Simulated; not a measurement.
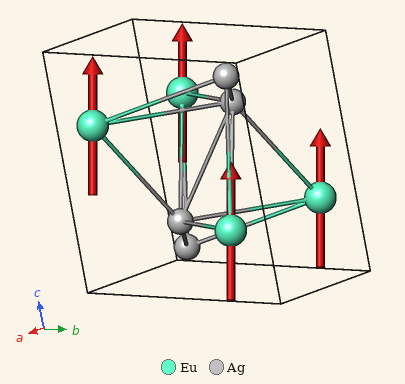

This ball-and-stick model is shown slightly off an axis. The lines enclose the cell (the run's own, in a reduced setting); boundary atoms appear with their images. Arrows are the site magnetic moments above 0.25 μB; longer means larger, and red and blue are up and down (without spin-orbit coupling the axis itself is arbitrary).

This is the lowest state found for EuAg₂. The calculation: unnamed code, DFT, PAW plane waves, PBE, with a 420 eV plane-wave basis, k-points about 0.32 Å⁻¹ apart, Fermi-Dirac smearing of 0.1 eV, collinear spins.

**How are the moments ordered?**

Ferromagnetic (within this cell). Site moments: 2 Eu +6.8 μB. The net spin moment of the whole cell is 14.0 μB, including what lies between the atoms and on sites without an arrow.

The picture shows a structure as deposited in the Crystallography Open Database, scaled to 96.5 % of the listed volume; the geometry isn't optimised. It went into a calculation with the program.

At this level of theory the cell isn't at rest (compressed, at 4 GPa), so its distances can differ from those at equilibrium, the more so the softer the solid, and its magnetic state may change on relaxation.

Run time: the run behind this (6 atoms in its input) took 6.3 min (wall time) on one thread (processor not recorded). The program was a development build.
